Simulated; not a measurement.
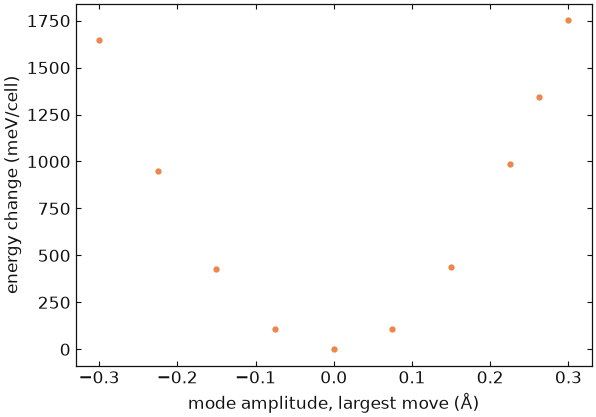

The figure shows the energy change against mode amplitude for BN, space group P6_3mc (No. 186).

Structure:
```
CELL_PARAMETERS angstrom
2.55394 0.00000 0.00000
-1.27697 2.21178 0.00000
0.00000 0.00000 4.22685
ATOMIC_POSITIONS crystal
B 0.66667 0.33333 0.99972
B 0.33333 0.66667 0.49972
N 0.66667 0.33333 0.62528
N 0.33333 0.66667 0.12528
```

Displacement pattern for amplitude 1 (x, y, z for each atom, in the order of the cell):
```
atom     x      y     z
  B1  0.00   0.93  0.00
  B2  0.00  -0.93  0.00
  N3  0.00  -1.00  0.00
  N4  0.00   1.00  0.00
```

How it was computed, with an electronic-structure code: a normal mode of the cell frozen into a crystal at growing amplitude, by plane-wave density functional theory with PAW datasets, free energies less that of the undisturbed cell, pressure positive in compression; scalar-relativistic. Level: PBE, no spin polarisation.

```json
{"setting": "wave cutoff", "value": "420 eV"}
{"setting": "k mesh", "value": "12×12×6"}
{"setting": "occupations", "value": "Gaussian"}
{"setting": "smearing width", "value": "0.05 eV"}
{"setting": "k shift", "value": "(0, 0, 0) (mesh steps)"}
{"setting": "start", "value": "as given"}
```

From this curve and the settings, what does the calculation give for the force along the mode, pressure and gap on the k mesh at the same points?

The force along the mode falls from 10.2 eV/Å at mode amplitude −0.3000 Å to −11.6 eV/Å at 0.3000 Å, and changes sign near 0.000 Å. The pressure goes from −1.090 GPa at mode amplitude −0.3000 Å to 0.287 GPa at 0.3000 Å, not monotonically, and changes sign near 0.281 Å. The gap on the k mesh stays open and runs from 2.575 eV at mode amplitude −0.3000 Å to 3.473 eV at 0.3000 Å, with its largest value, 5.214 eV, at 0.0000 Å.

| mode amplitude, largest move (Å) | force along the mode (eV/Å) | pressure (GPa) | gap on the k mesh (eV) |
| --- | --- | --- | --- |
| −0.3000 | 10.2 | −1.090 | 2.575 |
| −0.2250 | 8.2 | −1.063 | 3.923 |
| −0.1500 | 5.7 | −0.664 | 4.722 |
| −0.0750 | 2.9 | −0.225 | 5.041 |
| 0.0000 | 0.0 | −0.043 | 5.214 |
| 0.0750 | −2.9 | −0.210 | 5.118 |
| 0.1500 | −5.8 | −0.530 | 4.934 |
| 0.2250 | −8.8 | −0.546 | 4.295 |
| 0.2625 | −10.2 | −0.268 | 3.903 |
| 0.3000 | −11.6 | 0.287 | 3.473 |

Note: reference crystal is not relaxed.

Cost: 10 of the runs behind this (PBE single point; inputs of 4 atoms) took 2 to 4.6 s of wall time each (median 3.4 s), on 1 to 2 threads of Intel Xeon Platinum 8259CL (Skylake/Cascade Lake). Launch command of the longest: `dft run input.yaml --threads 2 --pin off --max-ram 5120MiB --backend cpu --events-out ev --progress --plain --runs-dir out`. The hosts were shared with other jobs. The program was a development build.
